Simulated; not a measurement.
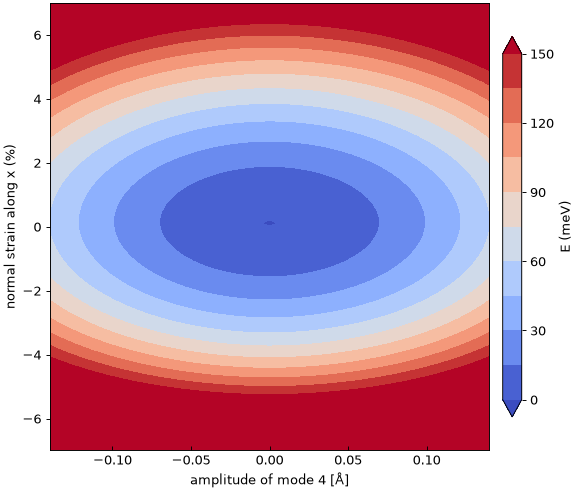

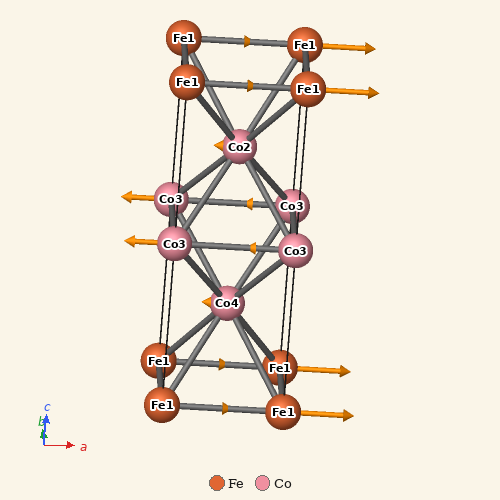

Energy landscape of FeCo3 (P4/mmm, No. 123; 4 atoms in the cell). 
- The energy is mapped over a normal mode and a strain (zone-centre modes of the 4-atom cell of this scan) (x along [1 0 0], y along [0 1 0], z along [0 0 1] of the conventional cell).
- The first coordinate is: amplitude of mode 4 (143 cm⁻¹), largest displacement in the unstrained cell; the second: normal strain along x.
- Nothing is relaxed (the pattern is fixed in fractional coordinates).
- The grid has 5 × 5 points; 15 points were computed and 10 follow by symmetry.
- Points are written as (first, second).
- Energies: meV per cell, counted from the lowest grid point.
- The electronic state followed may not be the lowest one.
- Computed with DFT PBE, scalar-relativistic, plane waves, PAW. Settings: cutoff 520 eV, k-mesh 16×16×6 in the order of the run's cell vectors, gaussian smearing 0.15 eV, spin-polarised.

In the figure: filled contours, one colour for all values above the top of the scale. Between grid points the surface is interpolated. The second picture is the structure at the lowest point

Summarise what can be read from the map.

Answer. The lowest grid point is at (0.00 Å, 0.0 %). It is the only kind of minimum in the scanned range. The highest grid point, (−0.14 Å, −7.0 %), lies 358 meV above the lowest.

The values on the grid:

| second ↓, first → | −0.14 | −0.07 | 0.00 | 0.07 | 0.14 |
| --- | --- | --- | --- | --- | --- |
| 7.0 | 233 | 192 | 179 | 192 | 233 |
| 3.5 | 107 | 64 | 50 | 64 | 107 |
| 0.0 | 60 | 15 | 0 | 15 | 60 |
| −3.5 | 127 | 81 | 66 | 81 | 127 |
| −7.0 | 358 | 313 | 298 | 313 | 358 |

The input of one point:

```yaml
crystal:
  lattice:
    - [2.4976351096, 0.0, 0.0]
    - [0.0, 2.4976351096, 0.0]
    - [0.0, 0.0, 7.140009502]
  atoms:
    - { symbol: Fe, position: [0.0, 0.0, 0.0], spin: 2.82 }
    - { symbol: Co, position: [0.5, 0.5, 0.7426567549], spin: 1.86 }
    - { symbol: Co, position: [0.0, 0.0, 0.5], spin: 1.92 }
    - { symbol: Co, position: [0.5, 0.5, 0.2573432451], spin: 1.86 }
basis:
  ecutwfc: 520.0
kpoints:
  mp_grid: { grid: [16, 16, 6] }
hamiltonian:
  xc: pbe
  pseudopotentials: { kind: paw, paw: { folder: soft_1 } }
scf:
  occupations: { method: gaussian, width: 0.15 }
output:
  forces: true
  stress: true
  eigenvalues: true
  populations: true
  write_density: true
  write_potential: true
  elf: true
  volumetric_format: npy
magnetization:
  spin_polarized: true
```

Time for the 15 points that were run: 40 min on 4 threads of Arm Neoverse N1, on a shared host.
